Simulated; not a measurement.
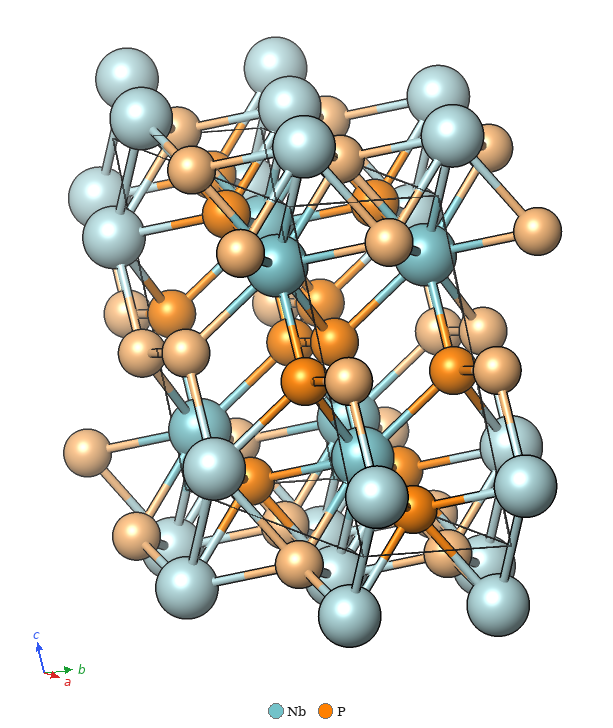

Crystal structure, ball-and-stick style, seen slightly off an axis. The outline marks the conventional unit cell. Periodic images bonded to atoms of the box are shown as well, in fainter colours.

NbP₂, space group C2/m (No. 12), a = 8.891 Å, b = 3.283 Å, c = 7.567 Å, α = 90.00°, β = 118.97°, γ = 90.00°. The structure comes from a structure listed in the Materials Project. Earlier steps of the study may have refined or changed the cell and positions. It went into a calculation with the program.

This one geometry was computed with an electronic-structure code (DFT, plane waves, PAW) at four levels of theory: PBEsol, PBE with spin-orbit coupling, PBE and r2SCAN.

Which level gives the highest pressure at this volume, and what does that say about its equilibrium volume?

Answer. Highest: PBE with spin-orbit coupling (0.0 GPa), PBE (0.0 GPa) and r2SCAN (-0.4 GPa), which points to the largest equilibrium volume. Lowest, with the smallest volume: PBEsol (-4.8 GPa). Levels within 0.5 GPa of each other can't be told apart.

How does the band gap change with the level of theory?

Answer. All levels give a metal.

Collect the results in a table.

Answer.
| level | cutoff (eV) | k-mesh of the run's cell | gap (eV) | pressure (GPa) |
| --- | --- | --- | --- | --- |
| PBEsol | 420 | 12×12×6 | metal | -4.8 |
| PBE with spin-orbit coupling | 420 | 12×12×6 | metal | 0.0 |
| PBE | 420 | 12×12×6 | metal | 0.0 |
| r2SCAN | 500 | 12×12×6 | metal | -0.4 |

Gaps are taken on the k-mesh or band path of each run.

Wall times with 6 atoms in the input: PBEsol single point, 1.8 min; PBE single point, 1.8 min; PBE single point with spin-orbit coupling, 2.9 min; r2SCAN single point, 2.9 min. They ran on one thread of AMD EPYC 9R45 (Zen 5). Launch command: `dft run input.yaml --threads 1 --pin off --max-ram 2560MiB --backend cpu --events-out ev --progress --plain --runs-dir out`. This isn't a like-for-like benchmark. The hosts were shared, and the program was a development build.
